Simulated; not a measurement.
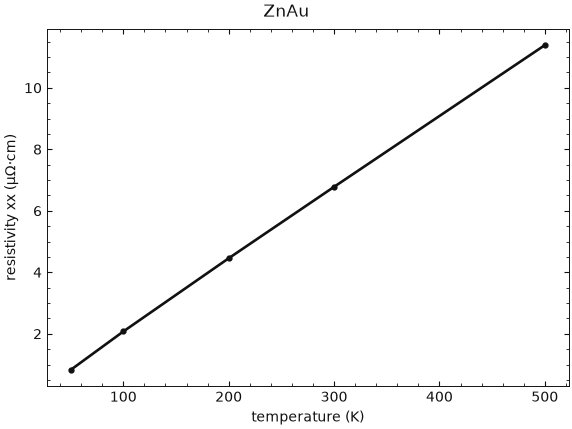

The figure shows the resistivity xx against temperature for ZnAu, space group Pm-3m (No. 221).

Starting cell:
```
Zn Au
1.0
     3.12753    0.00000    0.00000
     0.00000    3.12753    0.00000
     0.00000    0.00000    3.12753
Zn Au
1 1
Direct
  0.50000 0.50000 0.50000
  0.00000 0.00000 0.00000
```

Method: plane-wave density functional theory, PAW datasets, Methfessel-Paxton smearing 0.2 eV: resistivity and Hall coefficient from the Boltzmann equation with scattering by harmonic phonons alone, displaced supercell. Level: PBEsol, no spin polarisation.

- PAW set: soft_2
- wave cutoff: 420 eV
- k mesh: 12×12×12
- supercell: (2, 2, 2)
- fine mesh: 24×24×24

The resistivity zz equals the resistivity xx.

From this curve and the settings, what does the calculation give for the Hall coefficient at the same points?

The Hall coefficient falls from 4.66 ×10⁻¹¹ m³/C at temperature 50 K to 3.50 ×10⁻¹¹ m³/C at 500 K.

```
temperature (K)  Hall coefficient (×10⁻¹¹ m³/C)
             50                            4.66
            100                            3.89
            200                            3.57
            300                            3.51
            500                            3.50
```

Caveats: no spin-orbit coupling, which matters for these elements; not converged in the fine mesh; small supercell, couplings not converged in it.

The PBEsol phonon run behind this took 2.6 min (wall time) on 8 threads of AMD EPYC 7571, with a peak memory of 3 GiB. Launch command: `dft run input.yaml --threads 8 --pin off --max-ram 15360MiB --backend cpu --events-out ev --progress --plain --runs-dir out`. The host was shared, so the time is rough. The program was a development build.
